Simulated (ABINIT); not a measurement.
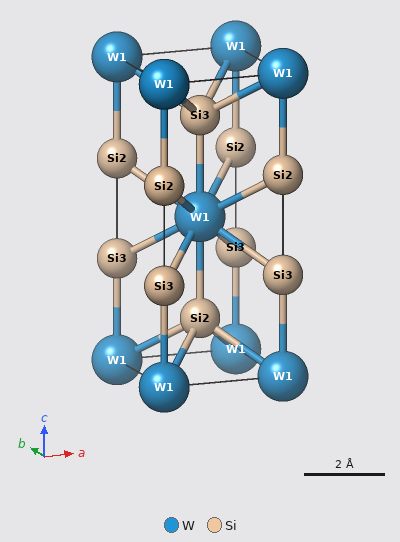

**Figure 1.** The starting structure (ball-and-stick view of the cell 2 times as large as that of the calculation, set on its symmetry axes, seen slightly off an axis; atoms are numbered from 1 in the order of the input). An atom can appear more than once, as a periodic image.

**WSi$_{2}$: geometry relaxation (part 1 of 4)**

The run: geometry relaxation of WSi$_{2}$ (I4/mmm, 3 atoms in the cell). Method and program: Kohn-Sham DFT of a periodic cell, PBEsol, JTH PAW PBE v2.0, no spin polarisation (ABINIT 10.8.3).

The structure derives from an entry of the Crystallography Open Database.

Log
```
.Version 10.8.3 of ABINIT
 Symmetries : space group I4/m m m (#139); Bravais tI (body-center tetrag.)
================================================================================
 Values of the parameters that define the memory need of the present run
     intxc =       0    ionmov =       2      iscf =      17    lmnmax =      18
     lnmax =       6     mgfft =      36  mpssoang =       3    mqgrid =    3001
     natom =       3  nloc_mem =       2    nspden =       1   nspinor =       1
    nsppol =       1      nsym =      16    n1xccc =       1    ntypat =       2
    occopt =       3   xclevel =       2
       mpw =        1076          nfft =       46656          nkpt =         163
 PAW method is used; the additional fine FFT grid is defined by:
   mgfftf=        48    nfftf =    110592
================================================================================
================================================================================

--------------------------------------------------------------------------------
------------- Echo of variables that govern the present computation ------------
--------------------------------------------------------------------------------
 -outvars: echo values of preprocessed input variables --------
            acell      8.5542390769E+00  8.5542390769E+00  8.5542390769E+00 Bohr
              amu      1.83850000E+02  2.80855000E+01
          chkprim           0
      chksymtnons           0
          dilatmx      1.08000000E+00
             ecut      1.60000000E+01 Hartree
           ecutsm      5.00000000E-01 Hartree
           ionmov           2
                       outvar_i_n : Printing only first  50 k-points.
              ixc     -116133
                       outvar_i_n : Printing only first  50 k-points.
         kptrlatt       12    0    0      0   12    0      0    0   12
          kptrlen      7.28784218E+01
            natom           3
            nband          15
            ngfft          36      36      36
          ngfftdg          48      48      48
             nkpt         163
            nstep         100
             nsym          16
            ntime          60
           ntypat           2
                       prtocc : prtvol=0, do not print more k-points.
           occopt           3
          optcell           2
        pawecutdg      3.20000000E+01 Hartree
         pawxcdev           0
           prtden           0
        prtebands           0
           prteig           0
            prtwf           0
            rprim     -3.5498200160E-01  3.5498200160E-01  8.6485580130E-01
                       3.5498200160E-01 -3.5498200160E-01  8.6485580130E-01
                       3.5498200160E-01  3.5498200160E-01 -8.6485580130E-01
          spgroup         139
           tolsym      1.00000000E-06
           tolvrs      1.00000000E-09
           tsmear      1.83746611E-03 Hartree
            typat      1  2  2
           useylm           1
                       outvars : Printing only first  50 k-points.
           xangst      0.0000000000E+00  0.0000000000E+00  0.0000000000E+00
                      -6.5854899381E-17  6.5854899381E-17  5.2092324672E+00
                       9.2547477871E-18 -9.2547477871E-18  2.6206675272E+00
            xcart      0.0000000000E+00  0.0000000000E+00  0.0000000000E+00
                      -1.2444772388E-16  1.2444772388E-16  9.8440226892E+00
                       1.7488938682E-17 -1.7488938682E-17  4.9523438935E+00
             xred      0.0000000000E+00  0.0000000000E+00  0.0000000000E+00
                       6.6530000012E-01  6.6530000012E-01  0.0000000000E+00
                       3.3469999988E-01  3.3469999988E-01  0.0000000000E+00
            znucl       74.00000   14.00000

================================================================================

 chkinp: Checking input parameters for consistency.

================================================================================
== DATASET  1 ==================================================================

--- !DatasetInfo
iteration_state: {dtset: 1, }
dimensions: {natom: 3, nkpt: 163, mband: 15, nsppol: 1, nspinor: 1, nspden: 1, mpw: 1076, }
cutoff_energies: {ecut:  16.0, pawecutdg:  32.0, }
electrons: {nelect:   2.20000000E+01, charge:   0.00000000E+00, occopt:   3.00000000E+00, tsmear:   1.83746611E-03, }
meta: {optdriver: 0, ionmov: 2, optcell: 2, iscf: 17, paral_kgb: 0, }
...

 Real(R)+Recip(G) space primitive vectors, cartesian coordinates (Bohr,Bohr^-1):
 R(1)= -3.0366009  3.0366009  7.3981833  G(1)=  0.0000000  0.1646578  0.0675842
 R(2)=  3.0366009 -3.0366009  7.3981833  G(2)=  0.1646578  0.0000000  0.0675842
 R(3)=  3.0366009  3.0366009 -7.3981833  G(3)=  0.1646578  0.1646578  0.0000000
 Unit cell volume ucvol=  2.7287297E+02 bohr^3
 Angles (23,13,12)=  1.38415317E+02  1.38415317E+02  6.02675125E+01 degrees

 Coarse grid specifications (used for wave-functions):

 getcut: wavevector=  0.0000  0.0000  0.0000  ngfft=  36  36  36
         ecut(hartree)=     18.662   => boxcut(ratio)=   2.16741

 Fine grid specifications (used for densities):

 getcut: wavevector=  0.0000  0.0000  0.0000  ngfft=  48  48  48
         ecut(hartree)=     37.325   => boxcut(ratio)=   2.04033

--- Pseudopotential description ------------------------------------------------
- pspini: atom type   1  psp file is ./W.GGA_PBE-JTH.xml
 Pseudopotential format is: paw10
 basis_size (lnmax)=  6 (lmn_size= 18), orbitals=   0   0   1   1   2   2
 Spheres core radius: rc_sph= 2.41188978
 Shapefunction is BESSEL type: shapef(r,l)=aa(1,l)*jl(q(1,l)*r)+aa(2,l)*jl(q(2,l)*r)
 Radius for shape functions =  2.10354610
 Compensation charge density is not taken into account in XC energy/potential

- pspini: atom type   2  psp file is ./Si.GGA_PBE-JTH.xml
 Pseudopotential format is: paw10
 basis_size (lnmax)=  4 (lmn_size=  8), orbitals=   0   0   1   1
 Spheres core radius: rc_sph= 1.90944987
 Shapefunction is BESSEL type: shapef(r,l)=aa(1,l)*jl(q(1,l)*r)+aa(2,l)*jl(q(2,l)*r)
 Radius for shape functions =  1.60149249
 Compensation charge density is not taken into account in XC energy/potential

   1.24381609E+03                                ecore*ucvol(ha*bohr**3)
--------------------------------------------------------------------------------

================================================================================

=== [ionmov= 2] Broyden-Fletcher-Goldfarb-Shanno method (forces)
================================================================================

--- Iteration: ( 1/60) Internal Cycle: (1/1)
--------------------------------------------------------------------------------

---SELF-CONSISTENT-FIELD CONVERGENCE--------------------------------------------

--- !BeginCycle
iteration_state: {dtset: 1, itime: 1, icycle: 1, }
solver: {iscf: 17, nstep: 100, nline: 4, wfoptalg: 10, }
tolerances: {tolvrs: 1.00E-09, }
...

     iter   Etot(hartree)      deltaE(h)  residm     nres2
 ETOT  1  -74.980992024217    -7.498E+01 8.132E+00 7.537E+00
 ETOT  2  -77.117949700195    -2.137E+00 4.697E-02 6.160E+00
 ETOT  3  -77.108562749042     9.387E-03 3.402E-02 1.707E+00
 ETOT  4  -77.105759044572     2.804E-03 6.280E-03 2.422E-01
 ETOT  5  -77.105910422748    -1.514E-04 5.378E-03 8.231E-03
 ETOT  6  -77.106509427505    -5.990E-04 2.249E-03 1.298E-02
 ETOT  7  -77.106690909581    -1.815E-04 7.355E-04 2.501E-04
 ETOT  8  -77.106774187980    -8.328E-05 6.708E-04 2.852E-03
 ETOT  9  -77.106802674023    -2.849E-05 2.862E-04 4.049E-05
 ETOT 10  -77.106820883924    -1.821E-05 2.483E-04 2.572E-04
 ETOT 11  -77.106828138741    -7.255E-06 1.126E-04 4.062E-05
 ETOT 12  -77.106831934614    -3.796E-06 8.339E-05 9.282E-06
 ETOT 13  -77.106834195806    -2.261E-06 9.614E-05 7.469E-07
 ETOT 14  -77.106835618724    -1.423E-06 8.790E-05 4.529E-06
 ETOT 15  -77.106836507487    -8.888E-07 7.734E-05 5.237E-07
 ETOT 16  -77.106837093580    -5.861E-07 1.019E-04 4.263E-07
 ETOT 17  -77.106837477254    -3.837E-07 8.668E-05 4.464E-07
 ETOT 18  -77.106837731444    -2.542E-07 1.104E-04 2.517E-07
 ETOT 19  -77.106837901115    -1.697E-07 9.090E-05 5.452E-08
 ETOT 20  -77.106838015434    -1.143E-07 1.108E-04 1.019E-08
 ETOT 21  -77.106838092498    -7.706E-08 8.875E-05 4.459E-08
 ETOT 22  -77.106838144638    -5.214E-08 1.035E-04 1.671E-08
 ETOT 23  -77.106838180046    -3.541E-08 8.099E-05 4.099E-08
 ETOT 24  -77.106838204148    -2.410E-08 9.030E-05 2.191E-08
 ETOT 25  -77.106838220618    -1.647E-08 6.958E-05 6.167E-08
 ETOT 26  -77.106838231854    -1.124E-08 7.436E-05 3.577E-08
 ETOT 27  -77.106838239530    -7.676E-09 5.672E-05 2.971E-08
 ETOT 28  -77.106838244796    -5.266E-09 5.835E-05 1.208E-08
 ETOT 29  -77.106838248423    -3.626E-09 4.606E-05 1.412E-08
 ETOT 30  -77.106838250911    -2.489E-09 4.401E-05 5.016E-09
 ETOT 31  -77.106838252631    -1.720E-09 3.885E-05 7.021E-09
 ETOT 32  -77.106838253823    -1.192E-09 3.177E-05 8.568E-09
 ETOT 33  -77.106838254636    -8.134E-10 3.191E-05 6.510E-09
 ETOT 34  -77.106838255201    -5.650E-10 2.182E-05 5.284E-09
 ETOT 35  -77.106838255591    -3.897E-10 2.564E-05 5.830E-09
 ETOT 36  -77.106838255858    -2.674E-10 1.532E-05 3.138E-09
 ETOT 37  -77.106838256045    -1.869E-10 2.025E-05 3.288E-09
 ETOT 38  -77.106838256172    -1.267E-10 1.069E-05 2.756E-10

 At SCF step   38       nres2   =  2.76E-10 < tolvrs=  1.00E-09 =>converged.

 Cartesian components of stress tensor (hartree/bohr^3)
  sigma(1 1)=  6.48624024E-05  sigma(3 2)=  0.00000000E+00
  sigma(2 2)=  6.48624024E-05  sigma(3 1)=  0.00000000E+00
  sigma(3 3)=  4.45320369E-05  sigma(2 1)=  0.00000000E+00

--- !ResultsGS
iteration_state: {dtset: 1, itime: 1, icycle: 1, }
comment   : Summary of ground state results
lattice_vectors:
- [ -3.0366009,   3.0366009,   7.3981833, ]
- [  3.0366009,  -3.0366009,   7.3981833, ]
- [  3.0366009,   3.0366009,  -7.3981833, ]
lattice_lengths: [   8.55424,    8.55424,    8.55424, ]
lattice_angles: [138.415, 138.415,  60.268, ] # degrees, (23, 13, 12)
lattice_volume:   2.7287297E+02
convergence: {deltae: -1.267E-10, res2:  2.756E-10, residm:  1.069E-05, diffor: null, }
etotal    :  -7.71068383E+01
entropy   :   0.00000000E+00
fermie    :   3.93547332E-01
cartesian_stress_tensor: # hartree/bohr^3
- [  6.48624024E-05,   0.00000000E+00,   0.00000000E+00, ]
- [  0.00000000E+00,   6.48624024E-05,   0.00000000E+00, ]
- [  0.00000000E+00,   0.00000000E+00,   4.45320369E-05, ]
pressure_GPa:  -1.7089E+00
xred      :
- [  0.0000E+00,   0.0000E+00,   0.0000E+00,  W]
- [  6.6530E-01,   6.6530E-01,   0.0000E+00, Si]
- [  3.3470E-01,   3.3470E-01,   0.0000E+00, Si]
cartesian_forces: # hartree/bohr
- [  3.61400724E-20,  -0.00000000E+00,  -0.00000000E+00, ]
- [  6.30944053E-20,   2.69543329E-20,   5.36358126E-04, ]
- [ -9.92344778E-20,  -2.69543329E-20,  -5.36358126E-04, ]
force_length_stats: {min:   3.61400724E-20, max:   5.36358126E-04, mean:   3.57572084E-04, }
...

 Integrated electronic density in atomic spheres:
 ------------------------------------------------
 Atom  Sphere_radius  Integrated_density
    1        2.41189         11.87134879
    2        1.90945          1.56274698
    3        1.90945          1.56274698

---OUTPUT-----------------------------------------------------------------------

 Cartesian coordinates (xcart) [bohr]
  0.00000000000000E+00  0.00000000000000E+00  0.00000000000000E+00
 -1.24447723879190E-16  1.24447723879190E-16  9.84402268922758E+00
  1.74889386818922E-17 -1.74889386818922E-17  4.95234389350067E+00
 Reduced coordinates (xred)
  0.00000000000000E+00  0.00000000000000E+00  0.00000000000000E+00
  6.65300000117493E-01  6.65300000117493E-01  0.00000000000000E+00
  3.34699999882506E-01  3.34699999882506E-01  0.00000000000000E+00
 Cartesian forces (fcart) [Ha/bohr]; max,rms= 5.36358E-04 2.52842E-04 (free atoms)
  3.61400724161835E-20 -0.00000000000000E+00 -0.00000000000000E+00
  6.30944053463345E-20  2.69543329301510E-20  5.36358126062204E-04
 -9.92344777625180E-20 -2.69543329301510E-20 -5.36358126062204E-04
 Gradient of E wrt nuclear positions in reduced coordinates (gred)
  1.09742976774989E-19 -1.09742976774989E-19 -1.09742976774989E-19
 -3.96807572642077E-03 -3.96807572642077E-03  3.96807572642077E-03
  3.96807572642077E-03  3.96807572642077E-03 -3.96807572642077E-03
 Scale of Primitive Cell (acell) [bohr]
  8.55423907690000E+00  8.55423907690000E+00  8.55423907690000E+00
 Real space primitive translations (rprimd) [bohr]
 -3.03660090968290E+00  3.03660090968290E+00  7.39818329136412E+00
  3.03660090968290E+00 -3.03660090968290E+00  7.39818329136412E+00
  3.03660090968290E+00  3.03660090968290E+00 -7.39818329136412E+00
 Unitary Cell Volume (ucvol) [Bohr^3]=  2.72872967424470E+02
 Angles (23,13,12)= [degrees]
  1.38415317390099E+02  1.38415317390099E+02  6.02675125468417E+01
 Lengths [Bohr]
  8.55423907673811E+00  8.55423907673811E+00  8.55423907673811E+00
 Stress tensor in cartesian coordinates (strten) [Ha/bohr^3]
  6.48624023709375E-05  0.00000000000000E+00  0.00000000000000E+00
  0.00000000000000E+00  6.48624023709445E-05  0.00000000000000E+00
  0.00000000000000E+00  0.00000000000000E+00  4.45320368616074E-05
 Total energy (etotal) [Ha]= -7.71068382561719E+01

--- Iteration: ( 2/60) Internal Cycle: (1/1)
--------------------------------------------------------------------------------

---SELF-CONSISTENT-FIELD CONVERGENCE--------------------------------------------

--- !BeginCycle
iteration_state: {dtset: 1, itime: 2, icycle: 1, }
solver: {iscf: 17, nstep: 100, nline: 4, wfoptalg: 10, }
tolerances: {tolvrs: 1.00E-09, }
...

     iter   Etot(hartree)      deltaE(h)  residm     nres2
 ETOT  1  -77.107671162988    -7.711E+01 1.608E+02 2.916E-01
 ETOT  2  -77.107059197843     6.120E-04 2.324E-01 8.528E-02
 ETOT  3  -77.106886392177     1.728E-04 1.027E-02 9.858E-04
 ETOT  4  -77.106894905758    -8.514E-06 3.269E-04 2.112E-04
 ETOT  5  -77.106894516987     3.888E-07 5.734E-06 5.722E-06
 ETOT  6  -77.106894552731    -3.574E-08 5.146E-06 1.950E-07
 ETOT  7  -77.106894562203    -9.471E-09 5.196E-06 2.127E-08
 ETOT  8  -77.106894565014    -2.812E-09 2.895E-06 2.223E-08
 ETOT  9  -77.106894565688    -6.735E-10 6.976E-06 2.231E-09
 ETOT 10  -77.106894565949    -2.607E-10 2.034E-06 2.135E-09
 ETOT 11  -77.106894566087    -1.382E-10 8.083E-06 3.983E-10

 At SCF step   11       nres2   =  3.98E-10 < tolvrs=  1.00E-09 =>converged.

 Cartesian components of stress tensor (hartree/bohr^3)
  sigma(1 1)=  2.35347584E-05  sigma(3 2)=  0.00000000E+00
  sigma(2 2)=  2.35347584E-05  sigma(3 1)=  0.00000000E+00
  sigma(3 3)=  6.44690325E-06  sigma(2 1)=  0.00000000E+00

--- !ResultsGS
iteration_state: {dtset: 1, itime: 2, icycle: 1, }
comment   : Summary of ground state results
lattice_vectors:
- [ -3.0306921,   3.0306921,   7.3882996, ]
- [  3.0306921,  -3.0306921,   7.3882996, ]
- [  3.0306921,   3.0306921,  -7.3882996, ]
lattice_lengths: [   8.54150,    8.54150,    8.54150, ]
lattice_angles: [138.435, 138.435,  60.237, ] # degrees, (23, 13, 12)
lattice_volume:   2.7144892E+02
convergence: {deltae: -1.382E-10, res2:  3.983E-10, residm:  8.083E-06, diffor: null, }
etotal    :  -7.71068946E+01
entropy   :   0.00000000E+00
fermie    :   3.96215585E-01
cartesian_stress_tensor: # hartree/bohr^3
- [  2.35347584E-05,   0.00000000E+00,   0.00000000E+00, ]
- [  0.00000000E+00,   2.35347584E-05,   0.00000000E+00, ]
- [  0.00000000E+00,   0.00000000E+00,   6.44690325E-06, ]
pressure_GPa:  -5.2484E-01
xred      :
- [  1.3206E-21,   1.5110E-20,   1.3789E-20,  W]
- [  6.6534E-01,   6.6534E-01,   1.0071E-20, Si]
- [  3.3466E-01,   3.3466E-01,  -3.7176E-20, Si]
cartesian_forces: # hartree/bohr
- [ -0.00000000E+00,   7.22801448E-20,   3.61400724E-20, ]
- [  4.09289666E-19,   5.14282802E-19,   6.88231388E-04, ]
- [ -4.09289666E-19,  -5.86562946E-19,  -6.88231388E-04, ]
force_length_stats: {min:   8.08116586E-20, max:   6.88231388E-04, mean:   4.58820925E-04, }
...

 Integrated electronic density in atomic spheres:
 ------------------------------------------------
 Atom  Sphere_radius  Integrated_density
    1        2.41189         11.88887617
    2        1.90945          1.56666793
    3        1.90945          1.56666793

---OUTPUT-----------------------------------------------------------------------
```

The PBEsol cell relaxation behind this (3 atoms in its input) took 15 min on one thread of Intel Xeon Platinum 8375C (Ice Lake). The command was `abinit run.abi > log 2>&1`. The host was shared, so the time is rough.
